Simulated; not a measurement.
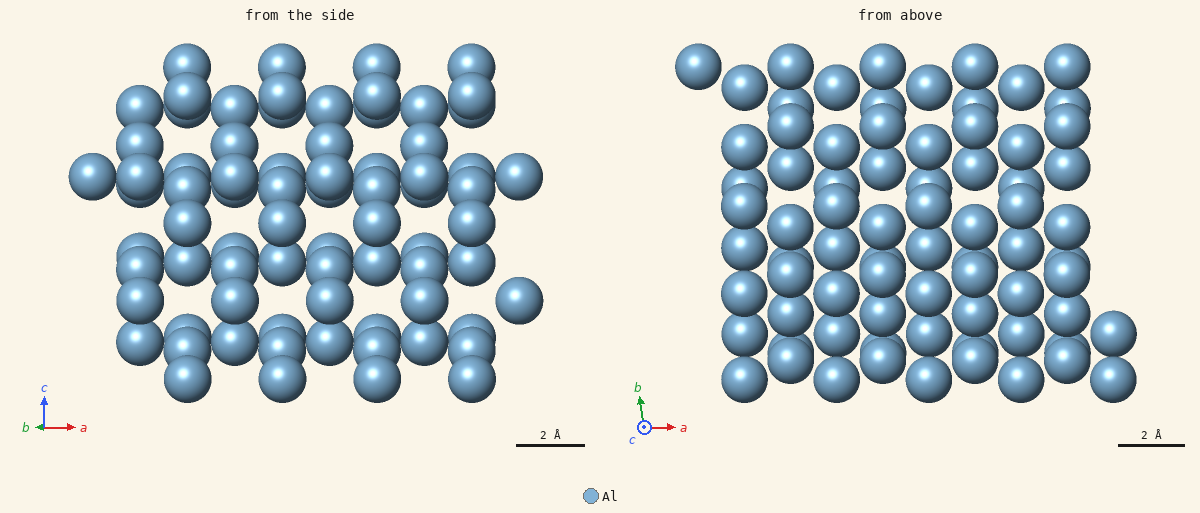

A spheres-only picture of a periodic slab, seen from the side and from above. The surface normal points up in side views; the vacuum is left out. 4×1 cells are drawn in the plane, with atoms at the edges repeated.

The cell holds 17 Al. The slab was cut from bulk Al (P6_3/mmc).

Give the thickness from the bottom atom to the top atom.

Answer. About 9 Å from the lowest to the highest atom.

What layers make up the slab, from top to bottom?

Answer. Nine planes: Al / Al / Al / Al / Al / Al / Al / Al / Al.

Name the surface by its Miller indices.

Answer. (1 0 1).

Results below were computed with DFT r2SCAN, scalar-relativistic, plane waves, PAW; the settings were a basis cut at 500 eV, a 12×4×1 k-point grid, Gaussian smearing of 0.1 eV, no spin polarisation.

Predict the work functions of both surfaces.

Answer. 4.19 eV on both faces.

The structure was taken from a structure based on an entry of the Materials Project, from which, or from its relaxed cell, a slab was cut. The atoms were relaxed in a fixed cell with DFT r2SCAN, scalar-relativistic, plane waves, PAW.

The r2SCAN relaxation behind this (17 atoms in its input) needed 5.2 min of wall time on 2 threads of Intel Xeon Platinum 8175M (Skylake/Cascade Lake), with a peak memory of 2.4 GiB. The host was shared, so the time is rough. The program was a development build.
